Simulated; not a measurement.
System: FeAgO₂, space group R-3m (No. 166).

Starting cell:
```yaml
crystal:
  lattice:
    - [1.51955, 0.87731, 6.19667]
    - [-1.51955, 0.87731, 6.19667]
    - [0.00000, -1.75463, 6.19667]
  atoms:
    - { symbol: Fe, position: [0.50000, 0.50000, 0.50000] }
    - { symbol: Ag, position: [0.00000, 0.00000, 0.00000] }
    - { symbol: O, position: [0.11120, 0.11120, 0.11120] }
    - { symbol: O, position: [0.88880, 0.88880, 0.88880] }
```

Calculation: plane-wave density functional theory, PAW datasets, Gaussian smearing 0.05 eV: exchange couplings of a collinear magnet by the force theorem, energy is minus the sum of J e_i.e_j over ordered pairs of unit vectors (each pair twice, positive J parallel). Level: PBEsol+U, collinear spin. Hubbard U_eff: Fe 2 eV. The state reached is ferromagnetic.

- PAW set: soft_2
- wave cutoff: 420 eV
- k mesh: 10×10×10

What does the calculation give for the exchange couplings J of atom 1 (Fe) to its nearest 5 shells of magnetic neighbours? The cases: 3.04 Å; 5.26 Å; 6.08 Å; 6.44 Å; 7.12 Å.

The nearest shell has J = −7.92 meV, which favours antiparallel moments. The least value, −7.918 meV, is that of 3.04 Å, and the largest, −0.049 meV, that of 7.12 Å. The partner atom is 1 in every case.

```csv
neighbour shell,exchange coupling J (meV),partner atom
3.04 Å,-7.918,1
5.26 Å,-1.942,1
6.08 Å,-0.832,1
6.44 Å,-0.402,1
7.12 Å,-0.049,1
```

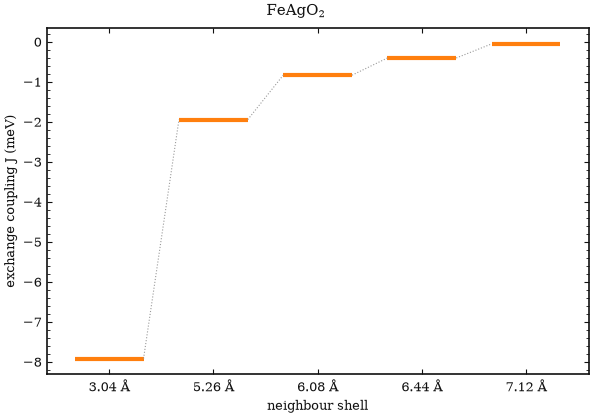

Caveats: not tested for a lower state; state of the open shells carried from another run.

Time and hardware: the run behind this (4 atoms in its input, 2 SCF iterations) took 5.5 min of wall time on 4 threads of Arm Neoverse V2, with a peak memory of 2 GiB. Launch command: `dft run input.yaml --threads 4 --pin off --max-ram 9216MiB --backend cpu --events-out ev --progress --plain --runs-dir out`. The host was shared, and the program was a development build.
